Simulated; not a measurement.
System: zincblende SiC, space group F-43m, 2 atoms in the primitive cell. Cell and atoms are relaxed at each pressure; at 0 GPa, cubic a = 4.380 Å. PBE, built-in PAW, no spin polarisation, no spin-orbit coupling, 10×10×10 k mesh, 420 eV cutoff.

At 0 GPa the lowest conduction levels at the points plotted lie 1.37 eV (X), 5.29 eV (L) and 6.04 eV (Γ) above the valence top at Γ.

Question: How does each level move from 0 GPa to 10 GPa?

Answer: X falls by 0.04 eV, L rises by 0.40 eV and Γ rises by 0.50 eV. Straight lines through the points have slopes of −4 at X, +39 at L and +50 at Γ (meV per GPa). The lowest is the one at X, over the whole range, so among these points the gap stays indirect.

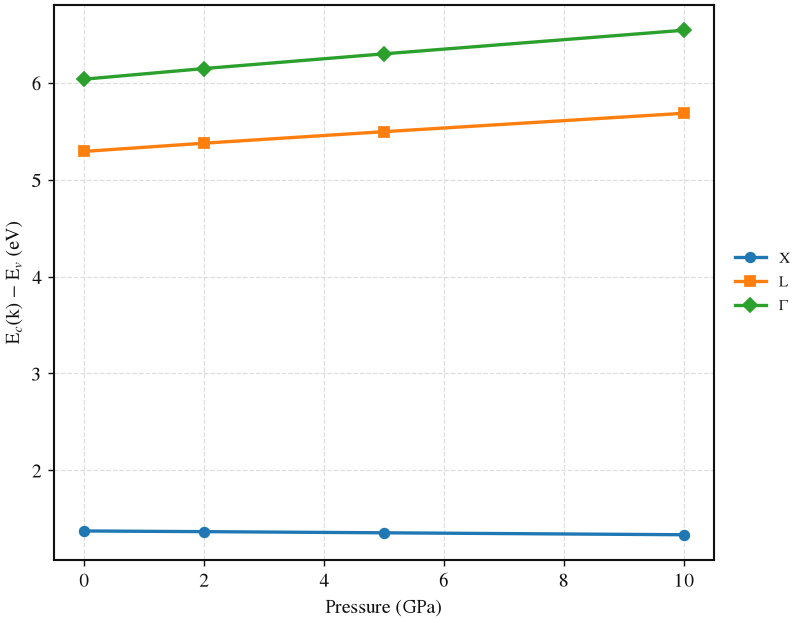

Lowest conduction level at each named k point, counted from the valence-band top at Γ.

| pressure | X (eV) | L (eV) | Γ (eV) | volume (Å³/atom) |
| --- | --- | --- | --- | --- |
| 0 GPa | 1.37 | 5.29 | 6.04 | 10.50 |
| 2 GPa | 1.36 | 5.38 | 6.15 | 10.40 |
| 5 GPa | 1.35 | 5.50 | 6.30 | 10.27 |
| 10 GPa | 1.33 | 5.69 | 6.54 | 10.06 |

LDA, GGA and most meta-GGA functionals understate gaps.

Cost: 4 timed runs behind this (PBE cell relaxation; inputs of 2 atoms) needed 2.3 to 3.9 s of wall time each, on 2 threads of Arm Neoverse V2. Launch command: `dft run input.yaml --threads 2 --pin off --max-ram 5632MiB --backend cpu --events-out ev --progress --plain --runs-dir out`. The hosts were shared with other jobs. The program was a development build.
